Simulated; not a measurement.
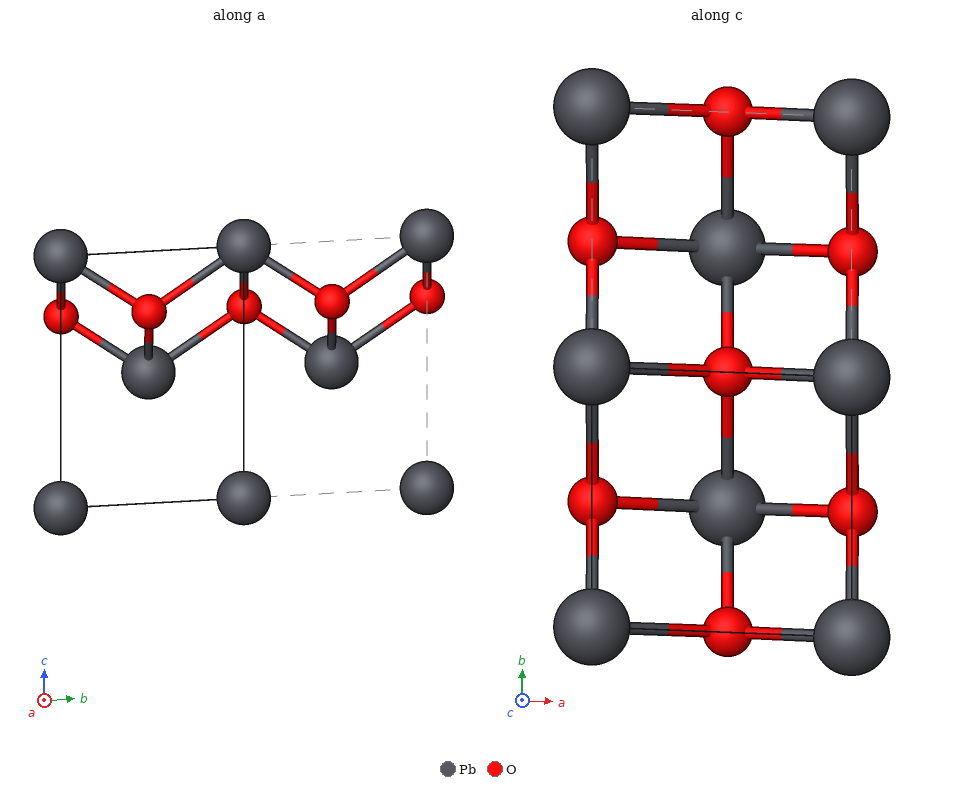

An orthographic ball-and-stick view of the structure, along the a axis and along the c axis. One unit cell is drawn solid; the view covers 1×2×1 cells.

PbO, a = 4.04 Å, b = 4.04 Å, c = 5.56 Å, α = 86.71°, β = 93.29°, γ = 92.48°.

The numbers come from DFT PBE, scalar-relativistic, plane waves, PAW, using a kinetic-energy cutoff of 420 eV, 8×8×6 k-mesh, Gaussian smearing of 0.02 eV, no spin polarisation.

### Predict the gap.

A semiconductor at this level, with a gap of 1.09 eV on the k-mesh (the true edges may lie between mesh points, so the gap can be somewhat smaller).

### Which way would the volume go on relaxing?

The computed pressure is -3.5 GPa (stretched: it would shrink). The stress isn't hydrostatic: its largest component is 6.9 GPa in size.

The structure was taken from a measured structure from the Crystallography Open Database. The cell was then strained or its atoms displaced on purpose. The program was used for an electronic-structure calculation on it.

At this level of theory the cell isn't at rest (force components up to 1.6 eV/Å), so its distances can differ from those at equilibrium, the more so the softer the solid.

The PBE single point behind this (4 atoms in its input) took 17 s of wall time on one thread (processor not recorded). The program was a development build.
